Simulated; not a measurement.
Run report: MnSi30, nudged elastic band (part 3 of 3)

Continued. System: MnSi30 (defect cell, 31 atoms in the cell). Method: DFT PBE, scalar-relativistic, plane waves, PAW, spin-polarised; cutoff 420 eV, 2×2×2 k-mesh, Gaussian smearing of 0.02 eV, collinear spins. The structure derives from a Materials Project entry. It belongs to a series of runs on one base structure; here: climbing-image band for the jump of Mn by 0.08 A.

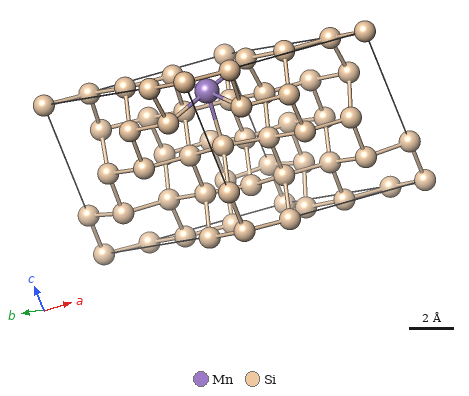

Fig. 1: The structure as given in the input (ball-and-stick view of the cell of the calculation, seen at an oblique angle). An atom can appear more than once, as a periodic image.

## The program's output, continued
```
  k-point 0 ↑: bands = ["-75.4226", "-44.2275", "-44.2275", "-44.0109", "-5.0498", "-5.0498", "-4.9927", "-4.7608", "-3.2806", "-3.2806", "-3.2514", "-3.2190", "-3.1970", "-3.1970", "-3.1129", "-3.1129", "-3.0715", "-3.0715", "-2.5455", "-1.6755", "-0.4112", "-0.3930", "-0.3930", "-0.3764", "-0.3739", "-0.3739", "-0.3426", "-0.3426", "-0.2099", "-0.2099", "0.9245", "1.3752", "2.0457", "2.0457", "2.1882", "2.3201", "2.3726", "2.3726", "2.4704", "2.4704", "2.5450", "2.5450", "2.5767", "2.6005", "2.7875", "2.7875", "3.0641", "3.2040", "3.2040", "3.3101", "3.3101", "3.4455", "3.6252", "3.7976", "3.7976", "3.8314", "3.8399", "3.8640", "3.8640", "3.8648", "4.3322", "4.3322", "4.6146", "4.7548", "4.7548", "5.1889", "5.2264", "5.2264", "5.6361", "5.6361", "6.8955", "6.8955", "7.3330", "7.4104", "7.4104", "7.4962", "7.4962", "7.5606", "7.5609", "7.6278", "7.6278", "7.7253", "7.7253", "7.7996", "7.9777", "7.9777", "8.2753", "8.3754", "8.6338", "9.3996", "9.3996", "9.4171", "9.4750", "9.4750", "9.8410", "9.8410", "9.8871", "10.1444", "10.3718", "10.3718", "10.4935"]
  k-point 1 ↑: bands = ["-75.4226", "-44.2275", "-44.2275", "-44.0109", "-5.4838", "-4.5414", "-4.5205", "-4.4704", "-4.3283", "-3.7257", "-3.7111", "-3.6363", "-3.5139", "-3.0849", "-2.8087", "-2.7944", "-2.6615", "-2.1776", "-1.6951", "-1.6749", "-1.4463", "-1.0578", "-0.5859", "-0.5130", "-0.4808", "-0.4272", "-0.2875", "-0.2552", "0.0173", "0.6713", "1.0859", "1.6327", "1.7290", "1.7939", "1.8758", "1.8777", "1.9707", "2.3692", "2.5357", "2.5809", "2.6264", "2.8331", "2.8703", "3.0224", "3.0615", "3.1171", "3.1794", "3.2265", "3.3379", "3.3532", "3.4353", "3.4377", "3.4785", "3.5286", "3.5434", "3.5989", "3.7493", "3.8766", "4.0529", "4.1200", "4.2817", "4.3468", "4.5288", "4.6303", "4.7735", "4.7814", "4.9850", "5.0277", "5.1580", "5.5331", "6.5561", "6.5581", "6.7066", "7.4518", "7.5917", "7.9689", "8.0020", "8.0316", "8.1273", "8.1884", "8.2652", "8.3692", "8.4044", "8.4432", "8.5156", "8.5953", "8.6426", "8.7833", "8.8235", "8.9460", "9.0405", "9.1335", "9.5797", "9.6508", "9.6603", "9.6879", "9.7109", "9.7568", "9.8079", "9.8459", "9.8846"]
  k-point 2 ↑: bands = ["-75.4226", "-44.2275", "-44.2275", "-44.0109", "-5.4838", "-4.5414", "-4.5205", "-4.4704", "-4.3283", "-3.7257", "-3.7111", "-3.6363", "-3.5139", "-3.0849", "-2.8087", "-2.7944", "-2.6615", "-2.1776", "-1.6951", "-1.6749", "-1.4463", "-1.0578", "-0.5859", "-0.5130", "-0.4808", "-0.4272", "-0.2875", "-0.2552", "0.0173", "0.6713", "1.0859", "1.6327", "1.7290", "1.7939", "1.8758", "1.8777", "1.9707", "2.3692", "2.5357", "2.5809", "2.6264", "2.8331", "2.8703", "3.0224", "3.0615", "3.1171", "3.1794", "3.2265", "3.3379", "3.3532", "3.4353", "3.4377", "3.4785", "3.5286", "3.5434", "3.5989", "3.7493", "3.8766", "4.0529", "4.1200", "4.2817", "4.3468", "4.5288", "4.6303", "4.7735", "4.7814", "4.9850", "5.0277", "5.1580", "5.5331", "6.5561", "6.5581", "6.7066", "7.4518", "7.5917", "7.9689", "8.0020", "8.0316", "8.1273", "8.1884", "8.2652", "8.3692", "8.4044", "8.4432", "8.5156", "8.5953", "8.6426", "8.7833", "8.8235", "8.9460", "9.0405", "9.1335", "9.5797", "9.6508", "9.6603", "9.6879", "9.7109", "9.7568", "9.8079", "9.8459", "9.8846"]
  k-point 3 ↓: bands = ["-71.7342", "-40.5456", "-40.5270", "-40.5270", "-5.4827", "-4.5394", "-4.5195", "-4.4731", "-4.3257", "-3.7235", "-3.7118", "-3.6381", "-3.5156", "-3.0913", "-2.8061", "-2.7941", "-2.6670", "-2.1772", "-1.6936", "-1.6777", "-1.4550", "-1.0457", "-0.5832", "-0.5137", "-0.4780", "-0.4245", "-0.2813", "-0.2534", "0.0222", "0.6712", "1.1613", "1.6483", "1.7528", "1.8348", "1.8949", "1.9033", "1.9810", "2.4936", "2.6152", "2.6577", "2.7204", "2.8405", "2.9678", "3.3052", "3.3180", "3.3515", "3.3953", "3.4216", "3.4520", "3.4908", "3.5124", "3.5300", "3.5967", "3.7524", "3.9536", "4.1434", "4.3157", "4.5112", "4.6076", "4.6118", "4.6952", "4.8375", "4.9144", "5.0885", "5.0886", "5.1848", "5.6278", "6.3503", "6.6370", "6.6413", "6.9759", "7.2247", "7.2974", "7.6855", "7.8326", "8.0154", "8.0188", "8.1555", "8.1658", "8.2575", "8.2896", "8.3896", "8.4390", "8.4590", "8.5515", "8.6730", "8.7573", "8.8334", "8.8751", "8.9918", "9.0991", "9.2021", "9.5699", "9.6582", "9.6830", "9.7102", "9.7285", "9.7606", "9.8171", "9.8596", "9.8961"]
this run last wrote the band of iteration 1 to [file]
--- NEB band (7 images, 1 band iterations, 91 SCF iterations, 28 more in tests of the images' electronic states and relaxations of end points) ---
  forward barrier  = -0.000007 eV
  backward barrier = -0.000007 eV
  lagrangian_above_aufbau_ev (what the smearing adds, to first order; not taken off the barriers): saddle image -0.003856 eV, end points -0.003857 and -0.003856 eV
  climbing image's point = of an order that was not read
  energies are F+E_penalty+E_count in eV, relative to image 0
  image     s (Å)  Δ vs image 0  max|band force component| (eV/Å)     M (μB)  M_abs (μB)
      0    0.0000      0.000000                                 —    +3.5000      4.3049
      1    0.0709     -0.000007                          3.892e-3    +3.5000      4.3050
      2    0.1418     -0.000011                          3.574e-3    +3.5000      4.3050
      3    0.2127     -0.000013                          3.259e-3    +3.5000      4.3050
      4    0.2836     -0.000011                          3.569e-3    +3.5000      4.3050
  *   5    0.3545     -0.000007                          3.902e-3    +3.5000      4.3050
      6    0.4255      0.000000                                 —    +3.5000      4.3050
  climbing-image geometry (image 5):
  cell:  # Å, volume = 654.7029 Å³
    - [-5.4700936587, 5.4700936587, -5.4700936587]
    - [5.4700936587, 5.4700936587, 5.4700936587]
    - [5.4700936587, -5.4700936587, -5.4700936587]
  atoms:
    - { symbol: Mn, position: [0.3776516377666667, 0.3776516377666667, 0.8776516377666668] }
    - { symbol: Si, position: [0.004657708349999984, 0.5002314062000001, 0.7544754211666667] }
    - { symbol: Si, position: [0.5002314062000001, 0.25447542116666666, 0.5046577083499999] }
    - { symbol: Si, position: [0.7507446116833334, 0.7507446116833334, 0.7493608954166667] }
    - { symbol: Si, position: [0.25447542116666666, 0.5002314062000001, 0.5046577083499999] }
    - { symbol: Si, position: [0.5002314062000001, 0.004657708349999984, 0.7544754211666667] }
    - { symbol: Si, position: [0.009018271316666673, 0.7648980317166667, 0.5090182713166667] }
    - { symbol: Si, position: [0.7507446116833334, 0.24936089541666673, 0.2507446116833334] }
    - { symbol: Si, position: [0.49569214495, 0.49569214495, 0.22331636871666666] }
    - { symbol: Si, position: [0.7648980317166667, 0.009018271316666673, 0.5090182713166667] }
    - { symbol: Si, position: [0.004657708350000039, 0.25447542116666666, 0.0002314062000000061] }
    - { symbol: Si, position: [0.24936089541666673, 0.7507446116833334, 0.2507446116833334] }
    - { symbol: Si, position: [0.009018271316666687, 0.009018271316666687, 0.26489803171666665] }
    - { symbol: Si, position: [0.7233163687166667, 0.49569214495000014, -0.00430785504999999] }
    - { symbol: Si, position: [0.49569214495000014, 0.7233163687166667, -0.00430785504999999] }
    - { symbol: Si, position: [0.25447542116666666, 0.004657708350000039, 0.0002314062000000061] }
    - { symbol: Si, position: [0.25977476415, 0.25977476415, 0.5321577829] }
    - { symbol: Si, position: [0.004562516216666691, 0.5059810179333333, 0.5045625162166667] }
    - { symbol: Si, position: [0.5008521308333335, 0.2551217151833334, 0.2506571534333334] }
    - { symbol: Si, position: [0.7464145113666667, 0.7464145113666667, 0.49056288941666676] }
    - { symbol: Si, position: [0.2551217151833334, 0.5008521308333335, 0.2506571534333334] }
    - { symbol: Si, position: [0.5059810179333333, 0.004562516216666691, 0.5045625162166667] }
    - { symbol: Si, position: [-0.009437110583333269, 0.7464145113666667, 0.2464145113666667] }
    - { symbol: Si, position: [0.7506571534333335, 0.25512171518333343, 0.0008521308333333533] }
    - { symbol: Si, position: [0.7464145113666667, -0.009437110583333269, 0.2464145113666667] }
    - { symbol: Si, position: [0.032157782900000015, 0.25977476415, 0.7597747641500001] }
    - { symbol: Si, position: [0.25512171518333343, 0.7506571534333335, 0.0008521308333333533] }
    - { symbol: Si, position: [0.004562516216666667, 0.004562516216666667, 0.005981017933333334] }
    - { symbol: Si, position: [0.7506571534333334, 0.5008521308333335, 0.7551217151833336] }
    - { symbol: Si, position: [0.5008521308333335, 0.7506571534333334, 0.7551217151833336] }
    - { symbol: Si, position: [0.25977476415, 0.032157782900000015, 0.7597747641500001] }
```

## The last band as extended XYZ (Å, eV, eV/Å)
```
31
Lattice="-5.4701 5.4701 -5.4701 5.4701 5.4701 5.4701 5.4701 -5.4701 -5.4701" Properties=species:S:1:pos:R:3:forces:R:3 image=0 energy=-22969.18873
Mn    4.7646   -0.7055   -4.7646   -0.0011  -0.0011   0.0011
Si    6.8012   -1.4018   -1.3800   -0.0001  -0.0042  -0.0003
Si    1.3800    1.3311   -4.0683    0.0003  -0.0001   0.0042
Si    4.0625    4.0782   -4.0625   -0.0043  -0.0006   0.0043
Si    4.0683    1.3311   -1.3800   -0.0042  -0.0001  -0.0003
Si    1.3800   -1.4018   -6.8012    0.0003  -0.0042   0.0001
Si    6.8818    1.4117    1.3873    0.0036   0.0036  -0.0009
Si   -1.4075    4.0625   -4.0782   -0.0043  -0.0043   0.0006
Si    1.1841    4.1641   -1.1841   -0.0005   0.0032   0.0005
Si   -1.3873    1.4117   -6.8818    0.0009   0.0036  -0.0036
Si    1.3311    1.3800    1.4018   -0.0001   0.0003   0.0042
Si    4.0782    4.0625    1.4075   -0.0006  -0.0043   0.0043
Si    1.4117   -1.3873   -1.4117    0.0036   0.0009  -0.0036
Si   -1.3060    6.6542   -1.1841    0.0032  -0.0005   0.0005
Si    1.1841    6.6542    1.3060   -0.0005  -0.0005  -0.0032
Si   -1.4018    1.3800   -1.3311   -0.0042   0.0003   0.0001
Si    2.8735   -0.1063   -2.8735    0.0043   0.0002  -0.0043
Si    5.4663   -0.0038    0.0189    0.0017   0.0017   0.0005
Si   -0.0096    2.7274   -2.6791    0.0023   0.0011   0.0019
Si    2.6461    5.4455   -2.6461   -0.0013  -0.0041   0.0013
Si    2.6791    2.7274    0.0096   -0.0019   0.0011  -0.0023
Si   -0.0189   -0.0038   -5.4663   -0.0005   0.0017  -0.0017
Si    5.4455    2.6461    2.8240   -0.0041  -0.0013   0.0013
Si   -2.7427    5.4605   -2.6791    0.0011   0.0023   0.0019
Si   -2.8240    2.6461   -5.4455   -0.0013  -0.0013   0.0041
Si    5.3638   -2.5966   -2.8735    0.0002   0.0043  -0.0043
Si    2.6791    5.4605    2.7427   -0.0019   0.0023  -0.0011
Si   -0.0038   -0.0189    0.0038    0.0017  -0.0005  -0.0017
Si    2.7274    2.6791   -5.4605    0.0011  -0.0019  -0.0023
Si    5.4605    2.6791   -2.7274    0.0023  -0.0019  -0.0011
Si    2.8735   -2.5966   -5.3638    0.0043   0.0043  -0.0002
31
Lattice="-5.4701 5.4701 -5.4701 5.4701 5.4701 5.4701 5.4701 -5.4701 -5.4701" Properties=species:S:1:pos:R:3:forces:R:3 image=3 energy=-22969.18874
Mn    4.7863   -0.6838   -4.7863    0.0000   0.0000   0.0000
Si    6.8232   -1.3799   -1.4018   -0.0006  -0.0033  -0.0011
Si    1.4018    1.3531   -4.0902    0.0011  -0.0006   0.0033
Si    4.0845    4.0998   -4.0845   -0.0030  -0.0001   0.0030
Si    4.0902    1.3531   -1.4018   -0.0033  -0.0006  -0.0011
Si    1.4018   -1.3799   -6.8232    0.0011  -0.0033   0.0006
Si    6.9042    1.4341    1.3651    0.0024   0.0024  -0.0025
Si   -1.3856    4.0845   -4.0998   -0.0030  -0.0030   0.0001
Si    1.2066    4.1865   -1.2066   -0.0024   0.0015   0.0024
Si   -1.3651    1.4341   -6.9042    0.0025   0.0024  -0.0024
Si    1.3531    1.4018    1.3799   -0.0006   0.0011   0.0033
Si    4.0998    4.0845    1.3856   -0.0001  -0.0030   0.0030
Si    1.4341   -1.3651   -1.4341    0.0024   0.0025  -0.0024
Si   -1.2836    6.6767   -1.2066    0.0015  -0.0024   0.0024
Si    1.2066    6.6767    1.2836   -0.0024  -0.0024  -0.0015
Si   -1.3799    1.4018   -1.3531   -0.0033   0.0011   0.0006
Si    2.8960   -0.0839   -2.8960    0.0024  -0.0015  -0.0024
Si    5.4882    0.0181   -0.0028    0.0030   0.0030  -0.0001
Si    0.0123    2.7495   -2.7008    0.0033   0.0006   0.0011
Si    2.6685    5.4677   -2.6685   -0.0024  -0.0025   0.0024
Si    2.7008    2.7495   -0.0123   -0.0011   0.0006  -0.0033
Si    0.0028    0.0181   -5.4882    0.0001   0.0030  -0.0030
Si    5.4677    2.6685    2.8016   -0.0025  -0.0024   0.0024
Si   -2.7206    5.4824   -2.7008    0.0006   0.0033   0.0011
Si   -2.8016    2.6685   -5.4677   -0.0024  -0.0024   0.0025
Si    5.3862   -2.5741   -2.8960   -0.0015   0.0024  -0.0024
Si    2.7008    5.4824    2.7206   -0.0011   0.0033  -0.0006
Si    0.0181    0.0028   -0.0181    0.0030   0.0001  -0.0030
Si    2.7495    2.7008   -5.4824    0.0006  -0.0011  -0.0033
Si    5.4824    2.7008   -2.7495    0.0033  -0.0011  -0.0006
Si    2.8960   -2.5741   -5.3862    0.0024   0.0024   0.0015
31
Lattice="-5.4701 5.4701 -5.4701 5.4701 5.4701 5.4701 5.4701 -5.4701 -5.4701" Properties=species:S:1:pos:R:3:forces:R:3 image=6 energy=-22969.18872
Mn    4.8081   -0.6620   -4.8081    0.0011   0.0011  -0.0011
Si    6.8452   -1.3580   -1.4235   -0.0011  -0.0023  -0.0019
Si    1.4235    1.3751   -4.1121    0.0019  -0.0011   0.0023
Si    4.1064    4.1214   -4.1064   -0.0017   0.0005   0.0017
Si    4.1121    1.3751   -1.4235   -0.0023  -0.0011  -0.0019
Si    1.4235   -1.3580   -6.8452    0.0019  -0.0023   0.0011
Si    6.9266    1.4565    1.3430    0.0013   0.0013  -0.0041
Si   -1.3637    4.1064   -4.1214   -0.0017  -0.0017  -0.0005
Si    1.2290    4.2089   -1.2290   -0.0043  -0.0001   0.0043
Si   -1.3430    1.4565   -6.9266    0.0041   0.0013  -0.0013
Si    1.3751    1.4235    1.3580   -0.0011   0.0019   0.0023
Si    4.1214    4.1064    1.3637    0.0005  -0.0017   0.0017
Si    1.4565   -1.3430   -1.4565    0.0013   0.0041  -0.0013
Si   -1.2612    6.6991   -1.2290   -0.0001  -0.0043   0.0043
Si    1.2290    6.6991    1.2612   -0.0043  -0.0043   0.0001
Si   -1.3580    1.4235   -1.3751   -0.0023   0.0019   0.0011
Si    2.9184   -0.0615   -2.9184    0.0005  -0.0032  -0.0005
Si    5.5101    0.0400   -0.0244    0.0043   0.0043  -0.0006
Si    0.0343    2.7715   -2.7225    0.0042   0.0001   0.0003
Si    2.6909    5.4899   -2.6909   -0.0036  -0.0009   0.0036
Si    2.7225    2.7715   -0.0343   -0.0003   0.0001  -0.0042
Si    0.0244    0.0400   -5.5101    0.0006   0.0043  -0.0043
Si    5.4899    2.6909    2.7792   -0.0009  -0.0036   0.0036
Si   -2.6986    5.5043   -2.7225    0.0001   0.0042   0.0003
Si   -2.7792    2.6909   -5.4899   -0.0036  -0.0036   0.0009
Si    5.4086   -2.5517   -2.9184   -0.0032   0.0005  -0.0005
Si    2.7225    5.5043    2.6986   -0.0003   0.0042  -0.0001
Si    0.0400    0.0244   -0.0400    0.0043   0.0006  -0.0043
Si    2.7715    2.7225   -5.5043    0.0001  -0.0003  -0.0042
Si    5.5043    2.7225   -2.7715    0.0042  -0.0003  -0.0001
Si    2.9184   -2.5517   -5.4086    0.0005   0.0005   0.0032
```

## Summary

| quantity | value |
| --- | --- |
| outcome | converged |
| highest image above the start | 0.000 eV |
| highest image above the end | 0.000 eV |
| electrons treated | 135 |
| hardware | 4 threads of Arm Neoverse V2, 24 GiB of memory available, shared host |
| wall time | 5.1 min (CPU time 18 min) |
| peak memory | 2.9 GiB |

Whether the highest image is a saddle point, and of what order, was not checked.
